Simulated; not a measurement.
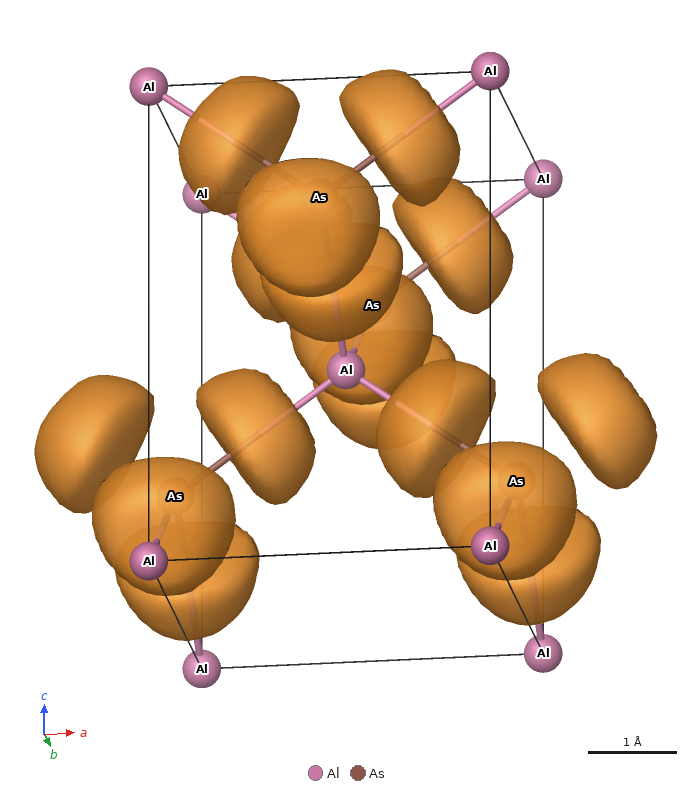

Figure 1: AlAs. Isosurface of the electron localisation function at 0.7 (orange), seen at an oblique angle. Only the valence region is drawn (cores and ρ < 0.01 e/Å³ removed). Sticks mark near contacts.

Space group Imm2; changed on purpose from its base cell (xy shear strain of +4 %, PAW files); not relaxed (largest force 0.3 eV/Å); computed pressure about 3 GPa in this cell.

Computed with DFT, PBE, PAW with the program's default frozen-core files, scalar-relativistic.

The calculation's input:

```
crystal:
  lattice:
    - [0.056608, 2.8304, 2.8304]
    - [2.8304, 0.056608, 2.8304]
    - [2.887008, 2.887008, 0.0]
  atoms:
    - { symbol: Al, position: [0.0, 0.0, 0.0] }
    - { symbol: As, position: [0.75, 0.75, 0.75] }
kpoints:
  mp_grid: { grid: [10, 10, 10] }
scf:
  occupations: { method: fermi_dirac, width: 0.05 }
hamiltonian:
  xc: pbe
  pseudopotentials: { kind: paw }
output:
  forces: true
  stress: true
  eigenvalues: true
  efg: { contact_densities: true }
  write_density: true
  write_potential: true
  elf: true
  volumetric_format: npy
```

Launched as:

```sh
dft run input.yaml --threads 1 --pin off --max-ram 2048MiB --backend cpu --events-out ev --progress --plain --runs-dir out
```

Below, planes, directions and counts refer to the conventional cell (a = 3.92 Å, b = 4.08 Å, c = 5.66 Å, α = 90.00°, β = 90.00°, γ = 90.00°).

> Describe the localisation domains.

At this value the surface marks out eight regions between bonded Al–As atoms (shared pairs), counted in one cell of 4 atoms. Any copies at cell faces, edges or corners count once. Profiles from the grid: Al–As (2.42 Å): the ELF peaks at about 0.95 between the atoms; localised, covalent bonding. Al–As (2.48 Å): the ELF peaks at about 0.90 between the atoms: localised, covalent bonding.

The run behind this (2 atoms in its input) took 10 s of wall time on one thread of Arm Neoverse V2. The host was shared, so the time is rough. The program was a development build.
